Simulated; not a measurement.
Input file:

```
crystal:
  lattice:
    - [5.7317610629, -5.7317610629, 5.7317610629]
    - [-5.7317610629, 5.7317610629, 5.7317610629]
    - [-5.7317610629, -5.7317610629, -5.7317610629]
  atoms:
    - { symbol: Sr, position: [0.25, 0.75, 0.0] }
    - { symbol: Zn, position: [0.5, 0.75, 0.75] }
    - { symbol: Zn, position: [0.75, 0.75, 0.5] }
    - { symbol: Zn, position: [0.0, 0.0, 1.0] }
    - { symbol: Zn, position: [0.25, 0.0, 0.75] }
    - { symbol: Zn, position: [0.0, 0.75, 0.25] }
    - { symbol: Zn, position: [0.75, 0.25, 0.0] }
    - { symbol: Zn, position: [0.5, 0.0, 0.5] }
    - { symbol: Zn, position: [0.75, 0.0, 0.25] }
    - { symbol: Zn, position: [0.0, 0.25, 0.75] }
    - { symbol: Zn, position: [0.5, 0.5, 0.0] }
    - { symbol: Zn, position: [0.25, 0.25, 0.5] }
    - { symbol: Zn, position: [0.75, 0.5, 0.75] }
    - { symbol: Zn, position: [0.5, 0.25, 0.25] }
    - { symbol: Zn, position: [0.0, 0.5, 0.5] }
    - { symbol: Zn, position: [0.25, 0.5, 0.25] }
    - { symbol: Se, position: [0.25, 0.0, 0.0] }
    - { symbol: Se, position: [0.5, 0.0, 0.75] }
    - { symbol: Se, position: [0.75, 0.0, 0.5] }
    - { symbol: Se, position: [0.0, 0.25, 0.0] }
    - { symbol: Se, position: [0.25, 0.25, 0.75] }
    - { symbol: Se, position: [0.0, 0.0, 0.25] }
    - { symbol: Se, position: [0.75, 0.5, 0.0] }
    - { symbol: Se, position: [0.5, 0.25, 0.5] }
    - { symbol: Se, position: [0.75, 0.25, 0.25] }
    - { symbol: Se, position: [0.0, 0.5, 0.75] }
    - { symbol: Se, position: [0.5, 0.75, 0.0] }
    - { symbol: Se, position: [0.25, 0.5, 0.5] }
    - { symbol: Se, position: [0.75, 0.75, 0.75] }
    - { symbol: Se, position: [0.5, 0.5, 0.25] }
    - { symbol: Se, position: [0.0, 0.75, 0.5] }
    - { symbol: Se, position: [0.25, 0.75, 0.25] }
  host:
    lattice:
      - [0.0, 2.8658805314, 2.8658805314]
      - [2.8658805314, 0.0, 2.8658805314]
      - [2.8658805314, 2.8658805314, 0.0]
    atoms:
      - { symbol: Zn, position: [0.0, 0.0, 0.0] }
      - { symbol: Se, position: [0.75, 0.75, 0.75] }
basis:
  ecutwfc: 420
  xc_grid: 2
kpoints:
  mp_grid: { grid: [2, 2, 2], shift: [0.5, 0.5, 0.5] }
hamiltonian:
  xc: pbe
scf:
  occupations: { method: gaussian, width: 0.02 }
output:
  forces: true
  stress: false
  eigenvalues: true
  charged_corrections: { defect_position: [0.25, 0.75, 0.0] }
  write_density: true
  write_potential: true
  elf: true
  volumetric_format: npy
relax:
  adjacent_minimum: "off"
  f_tol: 0.03
  max_steps: 40
```

Command:

```sh
dft run input.yaml --threads 8 --pin off --max-ram 16384MiB --backend cpu --events-out ev --progress --plain --runs-dir out
```

The fields are those of the relaxed geometry.

These are results of DFT PBE, scalar-relativistic, plane waves, PAW, not measurements.

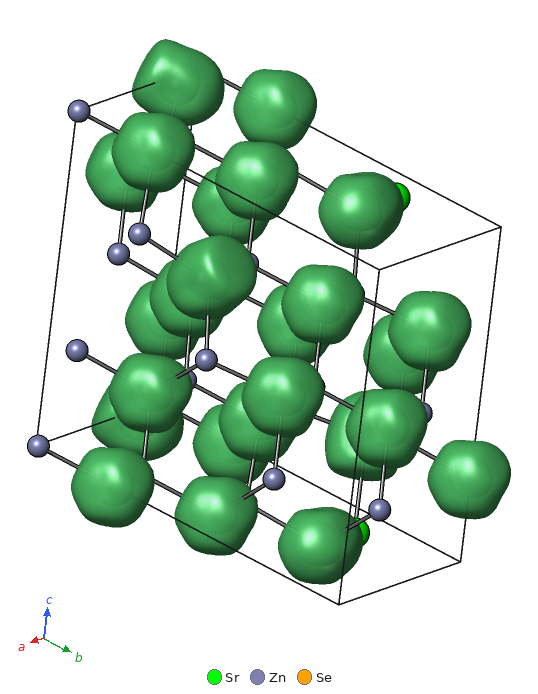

SrZn$_{15}$Se$_{16}$ (cell with a defect). Isosurface of the electron localisation function at 0.7 (green), seen slightly off an axis. Only the valence region is drawn (cores and ρ < 0.01 e/Å³ removed). Sticks mark near contacts.

Core electrons are frozen (PAW), and the valence fields are smoothed inside the atomic spheres.

Q: Identify the bonds, lone pairs and shells in this picture.

A: At this value the surface marks out 16 regions wrapped around Se (the valence shell of each), counted in one cell of 32 atoms. Regions shared between cells count once. Profiles from the grid: Zn–Se (2.44 Å): the ELF is about 0.55 at the midpoint. Sr–Se (2.87 Å): the ELF is about 0.30 at the midpoint; a closed-shell, largely ionic contact.

Q: Does the calculation give a band gap?

A: It is gapped, with a Kohn–Sham gap of 2.9 eV at the computed k-points (the band edges may lie off the mesh, which would make the gap smaller).

Cost: the PBE relaxation behind this (32 atoms in its input) took 54 s (wall time) on 8 threads of Arm Neoverse V1, with a peak memory of 2.3 GiB. The machine was shared, and the program was a development build.
